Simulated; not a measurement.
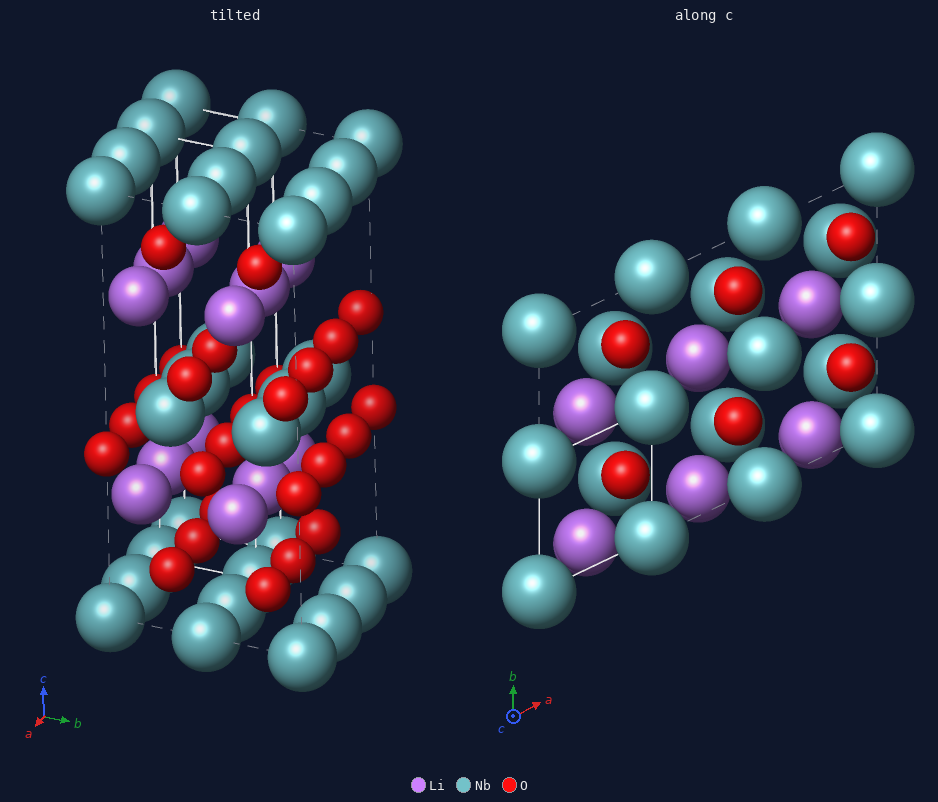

Shown here is a spheres-only view of the crystal, taken slightly off an axis and along the c axis. The drawing covers 3×2×1 cells, and the solid lines enclose one unit cell.

LiNbO2, a = 2.83 Å, b = 2.95 Å, c = 11.01 Å, α = 88.06°, β = 84.37°, γ = 64.45°.

Electronic-structure method: DFT r2SCAN, scalar-relativistic, plane waves, PAW. Parameters: a cutoff energy of 500 eV, k-points about 0.22 Å⁻¹ apart, Gaussian smearing of 0.05 eV, no spin polarisation.

Metal or not?

Answer. A semiconductor at this level, with a gap of 0.28 eV on the k-mesh (the true edges may lie between mesh points, so the gap can be somewhat smaller).

State the hydrostatic pressure.

Answer. The computed pressure is 3.4 GPa (compressed: it would expand). The stress isn't hydrostatic: its largest component is 13.7 GPa in size.

Origin of the cell: a structure as deposited in the Crystallography Open Database. The cell was then strained or its atoms displaced on purpose. It was run through an electronic-structure code as a DFT input.

At this level of theory the run's own cell isn't at rest (force components up to 3.7 eV/Å), so its distances can differ from those at equilibrium, the more so the softer the solid.

The r2SCAN single point behind this (8 atoms in its input) took 72 s of wall time on 2 threads of Arm Neoverse V2, with a peak memory of 1.1 GiB. Launch command: `dft run input.yaml --threads 2 --pin off --max-ram 5120MiB --backend cpu --events-out ev --progress --plain --runs-dir out`. The host was shared, so the time is rough. The program was a development build.
